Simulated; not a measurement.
System: TiO$_{2}$.

```yaml
crystal:
  lattice:
    - [4.55637, 0.00000, 0.00000]
    - [0.00000, 5.50918, 0.00000]
    - [0.00000, 0.00000, 4.94716]
  atoms:
    - { symbol: Ti, position: [0.50000, 0.66859, 0.75000] }
    - { symbol: Ti, position: [0.00000, 0.83141, 0.25000] }
    - { symbol: Ti, position: [0.50000, 0.33141, 0.25000] }
    - { symbol: Ti, position: [0.00000, 0.16859, 0.75000] }
    - { symbol: O, position: [0.72759, 0.61637, 0.08095] }
    - { symbol: O, position: [0.22759, 0.88363, 0.91905] }
    - { symbol: O, position: [0.77241, 0.88363, 0.58095] }
    - { symbol: O, position: [0.27241, 0.61637, 0.41905] }
    - { symbol: O, position: [0.72759, 0.38363, 0.58095] }
    - { symbol: O, position: [0.22759, 0.11637, 0.41905] }
    - { symbol: O, position: [0.77241, 0.11637, 0.08095] }
    - { symbol: O, position: [0.27241, 0.38363, 0.91905] }
```

Space group Pbcn; a cell that goes back to a database of computed crystals (as listed there, or changed since), not necessarily the ambient phase; computed without spin polarisation; Hubbard U of 4 eV on Ti d only.

Computed with DFT r2SCAN+U, scalar-relativistic, plane waves, PAW.

### What will maps of the valence pseudo-density and electron localisation function show?

Ti–O (1.96 Å): ρ is about 0.71 e/Å³ halfway; the ELF peaks at about 0.85 in the valence shell of O, 0.6 Å from its nucleus, and is about 0.25 at the midpoint; no localised pair shows between them.

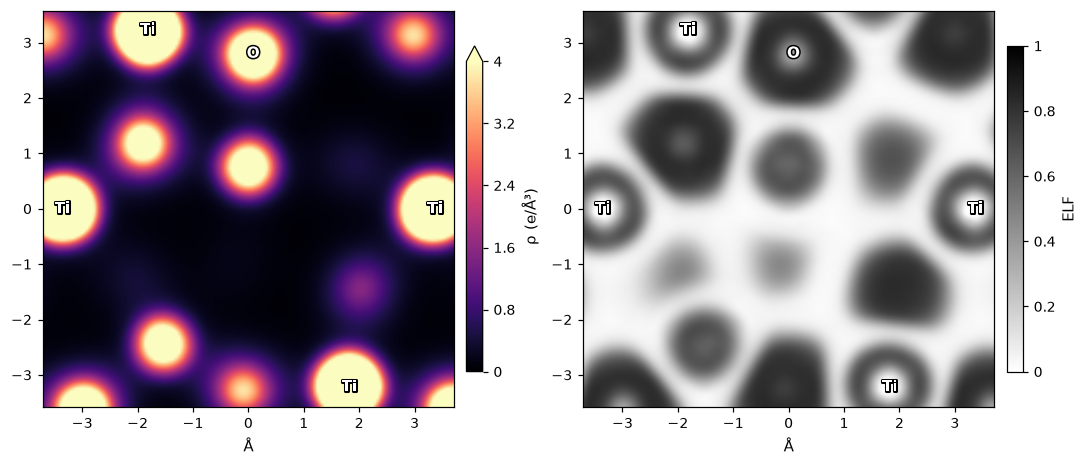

Computed valence pseudo-density and electron localisation function on the (111) plane of the conventional cell, in this order. Atoms just off the plane (Ti, 0.5 Å away and O, 0.3 Å away) can leave unmarked features too.

Timing: a run of the r2SCAN+U cell relaxation behind this (12 atoms in its input) needed 4 min on 2 threads of Arm Neoverse V1, with a peak memory of 1.2 GiB. Launch command: `dft run input.yaml --threads 2 --pin off --max-ram 5120MiB --backend cpu --events-out ev --progress --plain --runs-dir out`. The host was shared with other jobs. The program was a development build.
